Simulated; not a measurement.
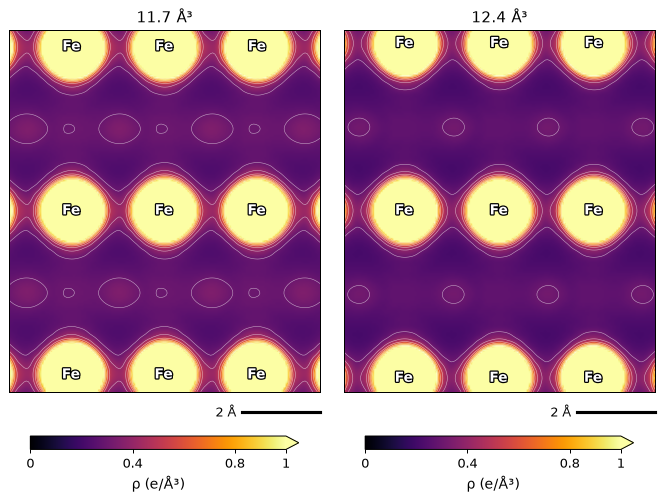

Fe. The valence electron density of cells scaled evenly to different volumes (given per atom above each panel), on the (010) plane of each (indices in the axes of the cell below), at one length scale and on one colour scale.

A structure from a database of computed crystals, not necessarily the ambient phase; spin-polarised.

Theory: Kohn-Sham DFT of a periodic cell, r2SCAN, built-in PAW.

The density is the valence pseudo-density of a PAW calculation; it isn't the true density close to the nuclei.

The largest cell:

```cif
data_structure
_symmetry_space_group_name_H-M 'P 1'
_symmetry_Int_Tables_number 1
_cell_length_a 2.4314
_cell_length_b 2.6645
_cell_length_c 4.3014
_cell_angle_alpha 89.958
_cell_angle_beta 89.903
_cell_angle_gamma 63.011
_cell_volume 24.83
loop_
_atom_site_label
_atom_site_type_symbol
_atom_site_fract_x
_atom_site_fract_y
_atom_site_fract_z
_atom_site_occupancy
Fe1 Fe 0.13700 0.22948 0.25000 1
Fe2 Fe 0.86300 0.77052 0.75000 1
```

| volume (Å³/atom) | Fe–Fe contact in the plane (Å) | ρ at its midpoint (e/Å³) | pressure (GPa) | largest moment (μB) | 
| --- | --- | --- | --- | --- |
| 11.69 | 2.383 | 0.419 | 7.7 | 2.86 | 
| 12.17 | 2.415 | ? | ? | ? | 
| 12.42 | 2.431 | 0.378 | −2.7 | 2.94 | 

Estimate the missing row, and compare with the calculation.

Over the known rows ln ρ falls by 2.15 per Å of Fe–Fe distance (the line through the two), which gives 0.391 e/Å³ at 2.415 Å; the calculation gives 0.389 e/Å³. For the pressure, a straight line in volume between the neighbouring rows gives 0.9 GPa; the calculation gives 0.5, lower because pressure rises ever faster on compression. For the largest moment, a straight line in volume between the neighbouring rows gives 2.91 μB; the calculation gives 2.91.

Run times: 3 timed runs behind this (r2SCAN single point; inputs of 2 atoms) needed 89 to 97 s of wall time each, on 2 threads of Intel Xeon at 2.5 GHz (Skylake/Cascade Lake). Launch command: `dft run input.yaml --threads 2 --pin off --max-ram 5632MiB --backend cpu --events-out ev --progress --plain --runs-dir out`. The hosts were shared with other jobs. The program was a development build.
